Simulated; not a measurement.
# Two runs on MgS

System: MgS (I4mm, 2 atoms in the cell).
Method of run A: DFT LDA, scalar-relativistic, plane waves, PAW, no spin polarisation.

The structure derives from an entry of the Crystallography Open Database. Text and figures count atoms from 1; the logs count them from 0 in places.

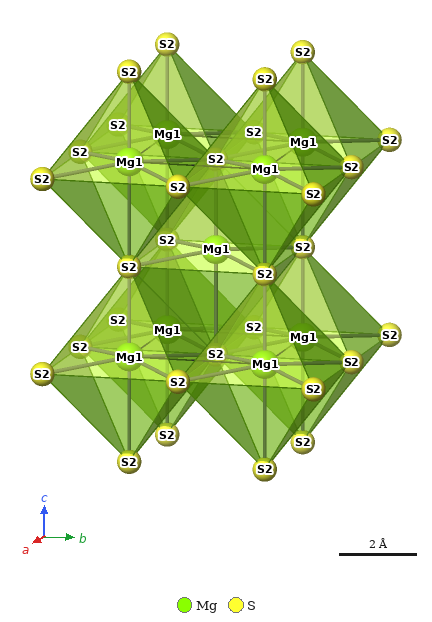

Fig. 1: The input geometry (polyhedral view of the cell 2 times as large as that of the calculation, set on its symmetry axes, seen slightly off an axis; polyhedra are completed across the faces of the cell; atoms are numbered from 1 in the order of the input).

Input, run A:
```yaml
crystal:
  lattice:
    - [0.0, 2.60165, 2.60165]
    - [2.60165, 0.0, 2.60165]
    - [2.60165, 2.60165, 0.0]
  atoms:
    - { symbol: Mg, position: [0.0, 0.0, 0.0] }
    - { symbol: S, position: [0.5384371457, 0.5384371457, 0.4615628543] }
basis:
  ecutwfc: 420
kpoints:
  mp_grid: { grid: [8, 8, 8] }
hamiltonian:
  xc: lda
scf:
  occupations: { method: gaussian, width: 0.05 }
output:
  forces: true
  stress: true
  eigenvalues: true
```

Hardware: 1 thread of an x86-64 CPU, shared host.

Output, shortened to warnings, some set-up lines, iterations and results (run A):
```
Basis set: ecut = 420 eV, 701 PW (Γ)
Symmetry: 8 space group operations
k-points: 59 of 512 (time reversal used)
Initial density: superposition of atomic densities (neutral atoms: chi_scale 0, normalization atom), corrected by the library's trained network
[...]
SCF iter   1: F=—  HF=-2774.112766 eV  |F-HF|=—  |Δ(HF+E_count)|=         —  Δρ=6.74e-3  dr2=9.36e-3  ethr=1.77e-3  ⟨swp⟩=6.1  Hψ=4255  notcnv=0
SCF iter   2: F=—  HF=-2774.106693 eV  |F-HF|=—  |Δ(HF+E_count)|=   6.07e-3  Δρ=2.58e-3  dr2=1.27e-3  ethr=5.85e-5  ⟨swp⟩=2.5  Hψ=1670  notcnv=0
SCF iter   3: F=—  HF=-2774.106087 eV  |F-HF|=—  |Δ(HF+E_count)|=   6.06e-4  Δρ=4.11e-4  dr2=3.23e-5  ethr=7.94e-6  ⟨swp⟩=2.0  Hψ=888  notcnv=0
SCF iter   4: F=—  HF=-2774.106076 eV  |F-HF|=—  |Δ(HF+E_count)|=   1.06e-5  Δρ=7.20e-5  dr2=2.52e-6  ethr=2.02e-7  ⟨swp⟩=2.0  Hψ=922  notcnv=0
SCF iter   5: F=-2774.106075 eV  HF=-2774.106075 eV  |F-HF|=4.25e-9  |Δ(HF+E_count)|=   9.49e-7  Δρ=1.01e-5  dr2=1.79e-8  ethr=1.58e-8  ⟨swp⟩=2.0  Hψ=892  notcnv=0
SCF iter   6: F=-2774.106075 eV  HF=-2774.106075 eV  |F-HF|=2.71e-10  |Δ(HF+E_count)|=   2.18e-9  Δρ=2.64e-6  dr2=1.03e-9  ethr=1.12e-10  ⟨swp⟩=1.9  Hψ=2268  notcnv=0
SCF 1 converged in 6 iterations: F = -2774.106075 eV  dr2 = 1.03e-9
SCF converged after 6 iterations
Free energy (F): -2774.106075 eV
Harris-Foulkes:  -2774.106075 eV  (|F-HF|=2.71e-10)
Internal energy: -2774.106075 eV  (E = F + TS)
E sigma→0 (E₀):  -2774.106075 eV
Fermi energy:    7.464913 eV
--- Per-component energies (eV) ---
  E_band       = -333.446315
  E_kinetic    = 185.896226
  E_local      = -1671.155587  (includes V_loc(G=0)·N_el)
  E_nonlocal   = 125.287809
  E_hartree    = 594.228319
  E_xc         = -126.684015
  E_vxc        = -127.294742  (∫ρ·V_xc dr)
  E_paw        = -840.336473  (= ΣΔE_a)
  E_vpaw       = -34.636953  (= ΣTr[D̂ρ^β])
  E_aug_tail   = 0.000002  (compensation charges beyond the density's cutoff)
  E_ewald      = -1041.646032
  E_core_change = 0.303677  (= ΣΔE_core)
  E_smearing   = -0.000000  (= −TS)
  E_closure    = -0.000000  (closes the sum)
  Σ components = -2774.106075   (vs F -2774.106075, Δ=0.00e0)
--- Forces (eV/Å), atoms counted from 1 ---
  atom   1  Mg     0.00000000     0.00000000     0.63571071
  atom   2  S      0.00000000     0.00000000    -0.63571862
  max |Σ_I F_I| component: 7.91e-6 eV/Å
--- Stress (GPa, compression-positive) ---
       -3.557812       0.000000       0.000000
        0.000000      -3.557812      -0.000000
        0.000000      -0.000000       1.299781
  P = ⅓ Tr σ = -1.9386 GPa (-19.386 kbar)
```

Run B used a changed input.

The two runs side by side:

| quantity | run A | run B |
| --- | --- | --- |
| outcome | converged | converged |
| free energy per atom (eV) | −1387.0530 | −1387.0711 |
| gap on the mesh (eV) | 2.57 | 2.56 |
| pressure (GPa) | −1.94 | −2.77 |
| largest force (eV/Å) | 0.636 | 0.345 |
| SCF iterations | 6 | 6 |
| irreducible k-points | 59 | 59 |
| plane waves at Γ | 701 | 701 |
| wall time (shared host) | 1.6 s | 1.4 s |

What was changed in the input?

The change (lines with − go, lines with + come):
```diff
-    - { symbol: S, position: [0.5384371457, 0.5384371457, 0.4615628543] }
+    - { symbol: S, position: [0.475976784, 0.475976784, 0.524023216] }
```

With the same functional and potentials, run B lies 18.1 meV per atom lower. The pressure goes from −1.94 to −2.77 GPa. The largest force goes from 0.636 to 0.345 eV/Å. The number of SCF iterations is the same.

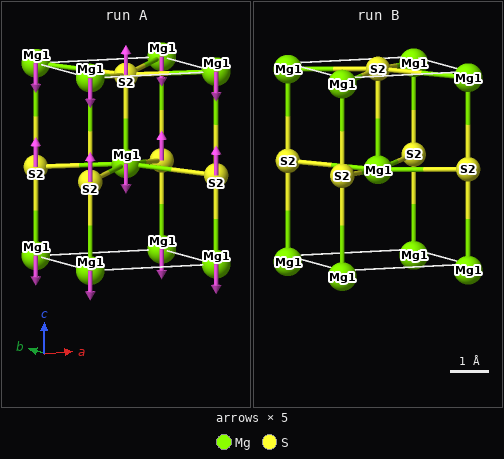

Fig. 2: The two input geometries at one scale (ball-and-stick view of the cell 2 times as large as that of the calculation, set on its symmetry axes, seen slightly off an axis). The pink arrows on the first give the shifts of the atoms relative to the cell, magnified 5 times. The largest moves, 0.16 Å, are those of Mg1 and S2. By element the largest moves are S 0.16 Å, Mg 0.16 Å. The cell stays as it was. Among the contacts that change: Mg1–S2 2.402 → 2.727 Å.

Output, shortened to warnings, some set-up lines, iterations and results (run B):
```
Basis set: ecut = 420 eV, 701 PW (Γ)
Symmetry: 8 space group operations
k-points: 59 of 512 (time reversal used)
Initial density: superposition of atomic densities (neutral atoms: chi_scale 0, normalization atom), corrected by the library's trained network
[...]
SCF iter   1: F=—  HF=-2774.148823 eV  |F-HF|=—  |Δ(HF+E_count)|=         —  Δρ=6.73e-3  dr2=9.35e-3  ethr=1.77e-3  ⟨swp⟩=6.2  Hψ=4252  notcnv=0
SCF iter   2: F=—  HF=-2774.142887 eV  |F-HF|=—  |Δ(HF+E_count)|=   5.94e-3  Δρ=2.58e-3  dr2=1.28e-3  ethr=5.84e-5  ⟨swp⟩=2.5  Hψ=1662  notcnv=0
SCF iter   3: F=—  HF=-2774.142281 eV  |F-HF|=—  |Δ(HF+E_count)|=   6.06e-4  Δρ=4.01e-4  dr2=2.98e-5  ethr=7.97e-6  ⟨swp⟩=2.0  Hψ=886  notcnv=0
SCF iter   4: F=—  HF=-2774.142271 eV  |F-HF|=—  |Δ(HF+E_count)|=   1.02e-5  Δρ=4.96e-5  dr2=1.19e-6  ethr=1.86e-7  ⟨swp⟩=2.1  Hψ=901  notcnv=0
SCF iter   5: F=-2774.142271 eV  HF=-2774.142271 eV  |F-HF|=2.91e-9  |Δ(HF+E_count)|=   4.45e-7  Δρ=9.05e-6  dr2=1.34e-8  ethr=7.44e-9  ⟨swp⟩=2.0  Hψ=918  notcnv=0
SCF iter   6: F=-2774.142271 eV  HF=-2774.142271 eV  |F-HF|=1.98e-10  |Δ(HF+E_count)|=   1.35e-9  Δρ=2.31e-6  dr2=7.82e-10  ethr=8.37e-11  ⟨swp⟩=2.3  Hψ=2262  notcnv=0
SCF 1 converged in 6 iterations: F = -2774.142271 eV  dr2 = 7.82e-10
SCF converged after 6 iterations
Free energy (F): -2774.142271 eV
Harris-Foulkes:  -2774.142271 eV  (|F-HF|=1.98e-10)
Internal energy: -2774.142271 eV  (E = F + TS)
E sigma→0 (E₀):  -2774.142271 eV
Fermi energy:    7.466349 eV
--- Per-component energies (eV) ---
  E_band       = -333.523449
  E_kinetic    = 185.723892
  E_local      = -1668.437574  (includes V_loc(G=0)·N_el)
  E_nonlocal   = 125.248698
  E_hartree    = 592.937855
  E_xc         = -126.615447
  E_vxc        = -127.206837  (∫ρ·V_xc dr)
  E_paw        = -840.372068  (= ΣΔE_a)
  E_vpaw       = -34.727604  (= ΣTr[D̂ρ^β])
  E_aug_tail   = 0.000001  (compensation charges beyond the density's cutoff)
  E_ewald      = -1042.931304
  E_core_change = 0.303677  (= ΣΔE_core)
  E_smearing   = -0.000000  (= −TS)
  E_closure    = 0.000000  (closes the sum)
  Σ components = -2774.142271   (vs F -2774.142271, Δ=0.00e0)
--- Forces (eV/Å), atoms counted from 1 ---
  atom   1  Mg     0.00000000     0.00000000    -0.34531955
  atom   2  S      0.00000000     0.00000000     0.34532452
  max |Σ_I F_I| component: 4.97e-6 eV/Å
--- Stress (GPa, compression-positive) ---
       -3.389854       0.000000       0.000000
        0.000000      -3.389854       0.000000
        0.000000      -0.000000      -1.518775
  P = ⅓ Tr σ = -2.7662 GPa (-27.662 kbar)
```
